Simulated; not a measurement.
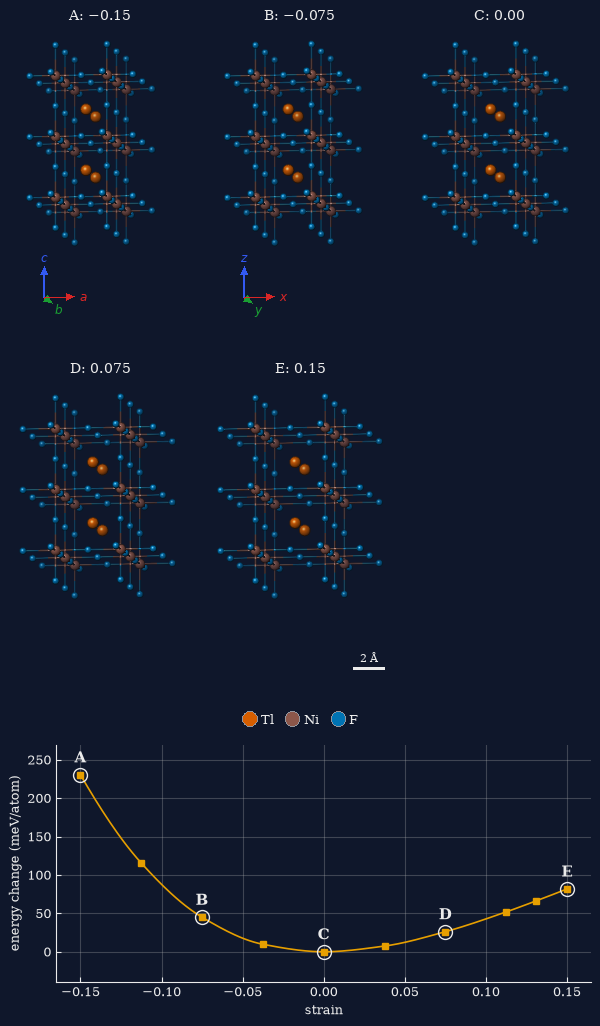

Crystalline TlNiF3 (Pm-3m): the cell is strained along x alone, with the atoms kept at their fractional coordinates. x, y and z are the Cartesian axes of the input. The lettered frames are marked on the plot. Style: ball-and-stick. Shown: the cell of the calculation, repeated 1 × 2 × 2 with one cell outlined, along the b axis, with a slight tilt.

Computed with an electronic-structure code, DFT PBEsol, scalar-relativistic, plane waves, PAW. Settings: plane-wave cutoff 420 eV; k-point mesh 8 × 8 × 8; occupations gaussian; smearing width 0.03 eV; collinear spin. Energies (free energies at the smearing named) are counted from the relaxed crystal.

### Read off the main features of the energy profile.

The lowest computed point lies at the strain 0.00 (0.0 meV/atom). At the ends of the scan the energy is 230.3 meV/atom (−0.15) and 81.7 meV/atom (0.15). The distortion takes the space group from Pm-3m to P4/mmm. At the strain −0.15 the cell of the drawing goes a 4.071 → 3.460 Å. The band gap on the mesh, 0.40 eV in the reference, closes at −0.15, −0.1125, −0.075.

Cost: 10 of the runs behind this (PBEsol single point; inputs of 5 atoms) took 12 to 39 s of wall time each (median 32 s), on one thread of Intel Xeon Platinum 8488C (Sapphire Rapids). The hosts were shared, and the program was a development build.
